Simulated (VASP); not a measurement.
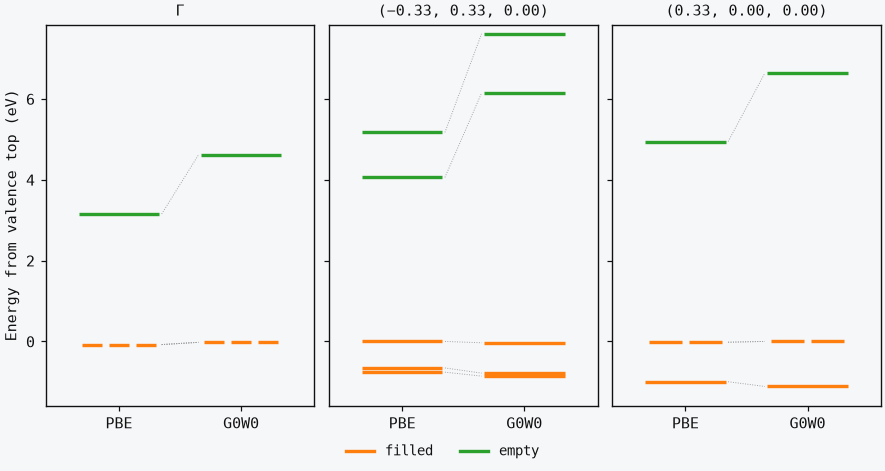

Levels at Γ, (−0.33, 0.33, 0.00) and (0.33, 0.00, 0.00) in PBE and in G0W0, each set counted from its own valence top.

System: zincblende CaSe, space group F-43m (No. 216), 2 atoms in the primitive cell; cubic a = 6.600 Å. Starting point: PBE, VASP PAW PBE potentials, release 64 (Se_GW, Ca_sv_GW), no spin polarisation, no spin-orbit coupling, 3×3×3 k mesh, 450 eV cutoff, Gaussian smearing of 0.01 eV (VASP). Many-body step: G0W0 with cutoff of the response function 200 eV, frequency points 64, empty bands 684 and GW iterations 1.

### What does G0W0 do to the gap?

Over the k points that were corrected, the smallest gap goes from 3.16 eV in PBE ((−0.33, 0.33, 0.00) to Γ) to 4.61 eV in G0W0 ((0.33, 0.00, 0.00) to Γ), a change of +1.45 eV (+46 %).

### Is the correction a rigid shift of the empty levels?

Counted from the valence top, the lowest empty level moves by +1.45 eV at Γ, +2.09 eV at (−0.33, 0.33, 0.00) and +1.69 eV at (0.33, 0.00, 0.00); over the 4 points that were corrected the shifts run from +1.45 to +2.09 eV: a spread of 0.64 eV on a mean of 1.80 eV, so one scissor shift doesn't describe this level.

### What are the quasiparticle weights at the band edges?

The quasiparticle weight (renormalisation factor) lies between 0.74 and 0.80 for the top filled and first empty levels.

```
            k point  PBE direct gap (eV)  G0W0 direct gap (eV)
                  Γ                 3.23                  4.63
(−0.33, 0.33, 0.00)                 4.06                  6.18
 (0.33, 0.00, 0.00)                 4.97                  6.64
```

The k mesh is coarse (spacing up to 0.55 Å⁻¹), so the values aren't converged. Bands, screening cutoff and mesh are small and nothing is extrapolated, so the quasiparticle values aren't converged. An odd mesh through Γ misses points on the zone boundary, where band edges often lie. Spin-orbit coupling is left out, which matters for Se. The usual form of CaSe is rocksalt.

Cost: the VASP run behind this (2 atoms in its input) took 9.1 min on one MPI rank of Intel Xeon Platinum 8175M (Skylake/Cascade Lake). The command was `mpirun -np 1 vasp_std > vasp.out`. The host was shared with other jobs.
